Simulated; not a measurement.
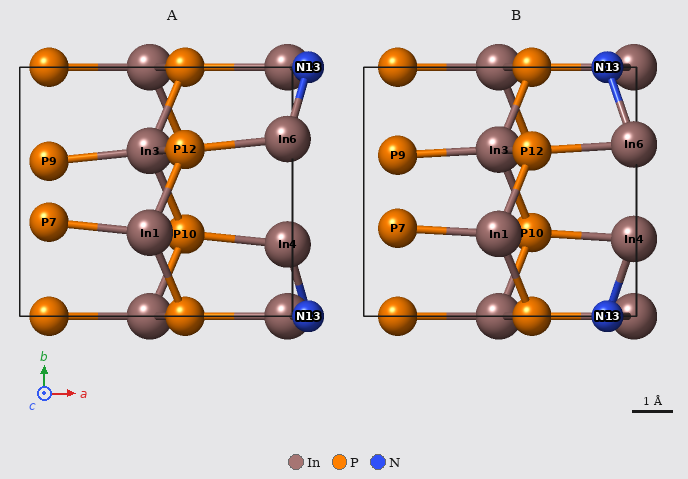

Two geometries of a defect cell of composition In6P6N (cell charge −1), drawn at one scale. One is the start of a relaxation, the other its converged end. Style: ball-and-stick. Shown: the cell of the calculation, along the c axis.

Method: DFT PBE, scalar-relativistic, plane waves, PAW. (plane-wave cutoff 420 eV; k-point mesh 3 × 3 × 3; occupations gaussian; smearing width 0.01 eV; no spin polarisation; atoms relaxed in a fixed cell; force threshold 0.025 eV/Å; at most 45 steps)

> Which of the two is the end point?

Structure A is the relaxed one. Case: N interstitial, charge -1, atoms relaxed at the host's cell. The atom that moves furthest is the N atom (1.13 Å along +a). Largest moves by element: N 1.13 Å, P 0.21 Å, In 0.17 Å. The cell stays as it was. Among the contacts that change: In–N 2.358 → 2.164 Å, In–P 2.618 → 2.582 Å, In–P 2.601 → 2.636 Å, In–P 2.590 → 2.613 Å. Among the angles between lasting bonds that change: P–In–N 77.6° → 110.6°, P–In–N 175.9° → 146.6°, P–In–P 118.0° → 129.4°. Over 8 accepted moves (9 points after the start) the energy falls by 0.574 eV per cell of the calculation. The largest force component goes from 0.84 to 0.012 eV/Å. 1 step only repeated the SCF at the same geometry. The run took 71 s on 4 threads of Arm Neoverse V1 (shared host), peak memory 0.83 GiB.

Limits of the set-up: the periodic images lie only 6.9 Å apart, so the values are limited by the cell's size; the cell is charged, on a uniform background, and energies carry no finite-size correction.
